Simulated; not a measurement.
Cell and atoms:

```cif
data_structure
_symmetry_space_group_name_H-M 'P 1'
_symmetry_Int_Tables_number 1
_cell_length_a 3.1414
_cell_length_b 3.1414
_cell_length_c 37.7365
_cell_angle_alpha 90.000
_cell_angle_beta 90.000
_cell_angle_gamma 120.000
_cell_volume 322.51
loop_
_atom_site_label
_atom_site_type_symbol
_atom_site_fract_x
_atom_site_fract_y
_atom_site_fract_z
_atom_site_occupancy
Mo1 Mo 0.33333 0.66667 0.91665 1
Mo2 Mo 0.66667 0.33333 0.08335 1
S1 S 0.33333 0.66667 0.04200 1
S2 S 0.66667 0.33333 0.87533 1
S3 S 0.33333 0.66667 0.12467 1
S4 S 0.66667 0.33333 0.95800 1
Mo3 Mo 0.00000 0.00000 0.24998 1
Mo4 Mo 0.33333 0.66667 0.41668 1
S5 S 0.00000 0.00000 0.37533 1
S6 S 0.33333 0.66667 0.20867 1
S7 S 0.00000 0.00000 0.45800 1
S8 S 0.33333 0.66667 0.29133 1
Mo5 Mo 0.66667 0.33333 0.58332 1
Mo6 Mo 0.00000 0.00000 0.75002 1
S9 S 0.66667 0.33333 0.70867 1
S10 S 0.00000 0.00000 0.54200 1
S11 S 0.66667 0.33333 0.79133 1
S12 S 0.00000 0.00000 0.62467 1
```

> What crystal do these data define?

The structure is one of MoS$_{2}$. The structure has R-3m (No. 166) symmetry and a rhombohedral (trigonal R) lattice. One cell contains 6 Mo, 12 S, 18 atoms in all. The polyhedra are MoS6 trigonal prisms; they share edges. Mo is linked to six S in a trigonal prismatic arrangement at 2.39 Å. S is surrounded by three Mo in a trigonal pyramidal arrangement at 2.39 Å. Some metal-metal contacts may not be counted. The contacts within bonding distance build MoS2 layers parallel to (001).

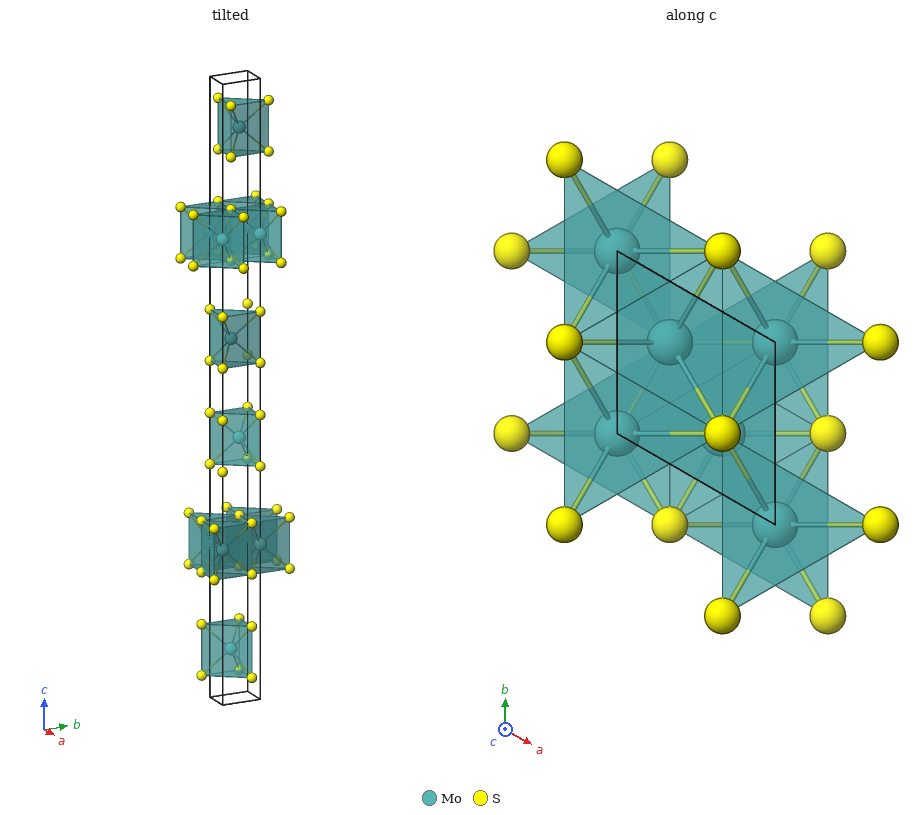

Crystal structure, polyhedral style, seen slightly off an axis and along the c axis. Atoms at the boundary of the conventional unit cell (the box) are drawn once for each face, edge or corner they touch. Some atoms of the next cells are drawn as well. Colours: molybdenum teal, sulfur yellow.

Origin of the cell: a structure as deposited in the Crystallography Open Database. The cell was then strained or its atoms displaced on purpose. The program was used for an electronic-structure calculation on it.

Time and hardware: a run of the PBEsol single point behind this (6 atoms in its input) took 5.3 s (wall time) on 2 threads of Arm Neoverse V2, with a peak memory of 0.46 GiB. Launch command: `dft run input.yaml --threads 2 --pin off --max-ram 5120MiB --backend cpu --events-out ev --progress --plain --runs-dir out`. The host was shared with other jobs. The program was a development build.
